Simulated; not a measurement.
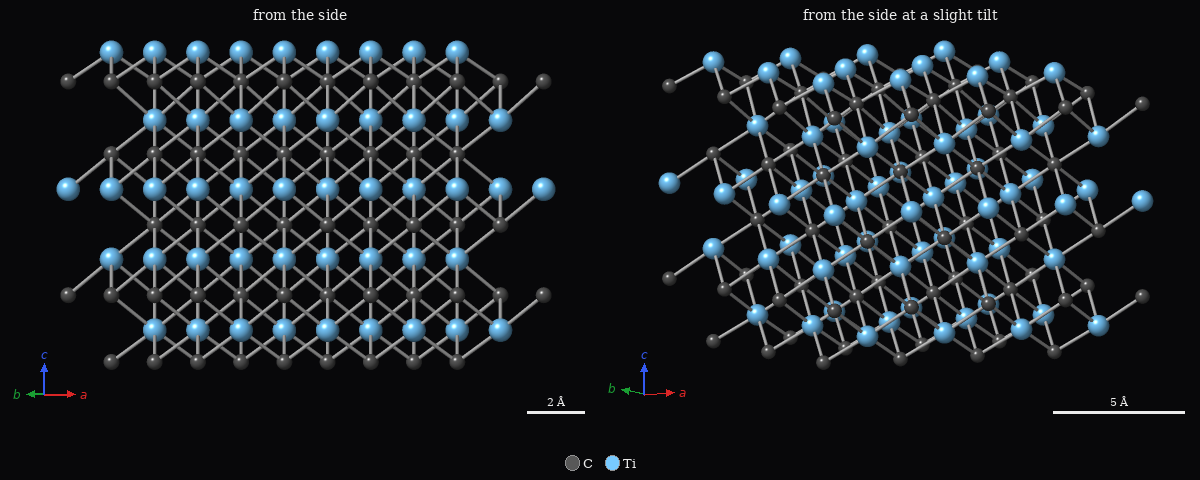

A ball-and-stick picture of a periodic slab, seen from the side and from the side at a slight tilt. The surface normal points up in side views; the vacuum is left out. 4×3 cells are drawn in the plane, with atoms at the edges repeated.

The cell holds 5 Ti, 5 C. The slab was cut from bulk TiC (Fm-3m).

**Name the terminations.**

The top face ends in Ti, the bottom face in C. The faces differ, so the slab can carry a dipole.

**How thick is it?**

About 11 Å from the lowest to the highest atom.

**Name the atomic layers in order from the top face down.**

Ten planes: Ti / C / Ti / C / Ti / C / Ti / C / Ti / C.

**Which (hkl) is this?**

(1 1 1).

Electronic-structure method: DFT PBEsol, scalar-relativistic, plane waves, PAW. Parameters: a 420 eV plane-wave basis, a 12×12×1 mesh of k-points, Gaussian smearing of 0.1 eV, no spin polarisation.

**Predict the work functions of both surfaces.**

4.71 eV at the top and 6.68 eV at the bottom.

It goes back to a structure based on an entry of the Crystallography Open Database, from which, or from its relaxed cell, a slab was cut. The atoms were relaxed in a fixed cell with DFT PBEsol, scalar-relativistic, plane waves, PAW.

Run time: the PBEsol relaxation behind this (10 atoms in its input) took 6.1 min on one thread of AMD EPYC 7571, with a peak memory of 0.55 GiB. Launch command: `dft run input.yaml --threads 1 --pin off --max-ram 2560MiB --backend cpu --events-out ev --progress --plain --runs-dir out`. The host was shared, and the program was a development build.
